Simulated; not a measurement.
System GaP (space group P6_3mc, No. 186); source of the atomic positions: the input geometry of an electronic-structure calculation (not necessarily at equilibrium).

```
CELL_PARAMETERS angstrom
3.84172 0.00000 0.00000
-1.92086 3.32703 0.00000
0.00000 0.00000 6.33293
ATOMIC_POSITIONS crystal
Ga 0.33333 0.66667 0.49995
Ga 0.66667 0.33333 0.99995
P 0.33333 0.66667 0.12605
P 0.66667 0.33333 0.62605
```

Bonds are taken as Ga–P below 2.7 Å. Simplification: prune 0- and 1-connected atoms, fold 2-connected ones into links.

What net does this leave?

The result is a uninodal 4-connected, three-periodic net: Ga and P are 4-connected nodes. It is the lon net, known from lonsdaleite, wurtzite and tridymite. It is a single net, without interpenetration.

| node | links | point symbol | coordination sequence |
| --- | --- | --- | --- |
| Ga and P | 4 | 6^6 | 4 12 25 44 67 |

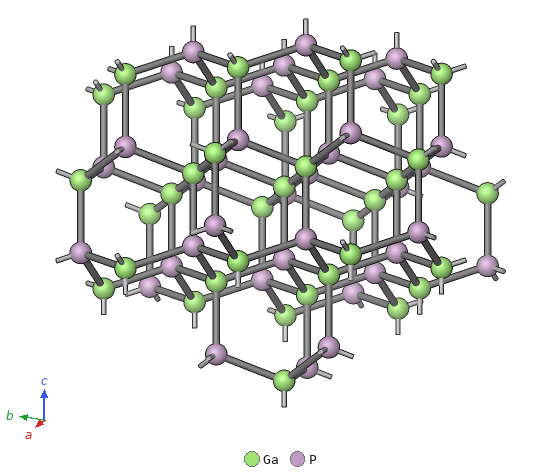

Nodes are coloured by element. Short stubs are edges that leave the cut-out.

The PBE single point behind this (16 atoms in its input) needed 1.8 s of wall time on 4 threads (processor not recorded). Command: `dft run input.yaml --threads 4 --pin off --max-ram 5120MiB --backend cpu --events-out ev --progress --plain --runs-dir out`. The program was a development build.
